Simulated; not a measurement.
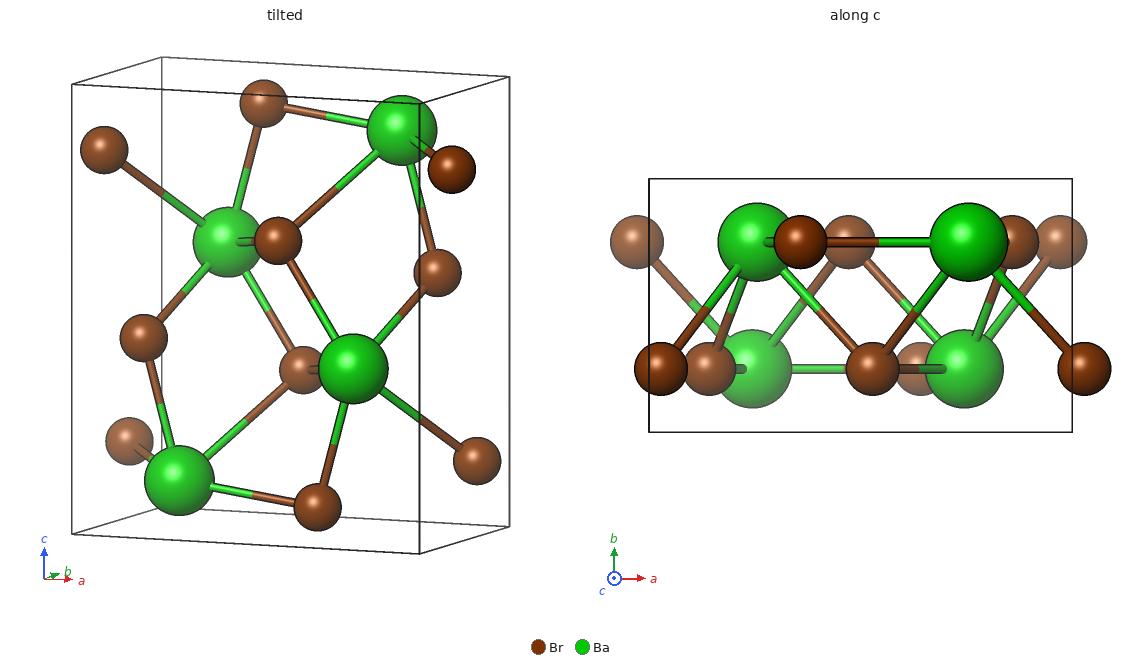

The figure gives a ball-and-stick picture of the atoms, viewed slightly off an axis and along the c axis. One conventional unit cell is framed, with atoms on its boundary repeated. Cell: a = 8.31 Å, b = 4.97 Å, c = 9.96 Å, α = 90.00°, β = 90.00°, γ = 90.00°.

About the cell: it is a structure as deposited in the Crystallography Open Database, scaled to 101.1 % of the listed volume, and it is unrelaxed. An electronic-structure calculation with the program was run on it.

Describe the arrangement of the atoms.

Answer. It has the composition BaBr2. The structure has Pnma (No. 62) symmetry and a primitive orthorhombic lattice. In the cell are 4 Ba, 8 Br, which makes 4 formula units. Ba is linked to nine Br at about 3.2 to 3.8 Å. Br takes two kinds of site: 4c with five Ba at about 3.3 to 3.8 Å; 4c with four Ba in a distorted tetrahedral arrangement at about 3.2 to 3.3 Å. The bonds build a three-dimensional framework.

Results below were computed with an electronic-structure code, DFT, PAW plane waves, PBEsol; the settings were plane waves up to 420 eV, a 3×5×3 mesh of k-points, Fermi-Dirac smearing of 0.1 eV, no spin polarisation.

How large a gap does the method give, if there is one?

Answer. An insulator at this level, with a gap of 4.20 eV on the k-mesh.

How are the electrons shared out in a Bader analysis?

Answer. Ba +1.52 e; Br -0.76 e.

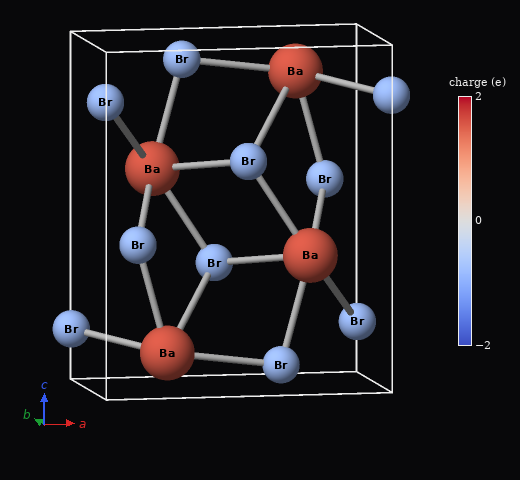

The atoms coloured by those charges. The run's cell of 12 atoms is drawn.

Do the forces and the stress vanish for this geometry?

Answer. No. The largest force is 0.15 eV/Å, on Br. The pressure is -1.0 GPa, so the cell would contract.

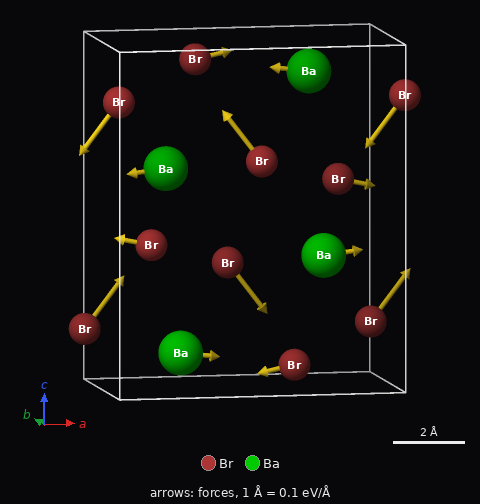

The forces as arrows. The run's cell of 12 atoms is drawn.

Cost: the run behind this (12 atoms in its input) took 2.2 min on one thread (processor not recorded). The program was a development build.
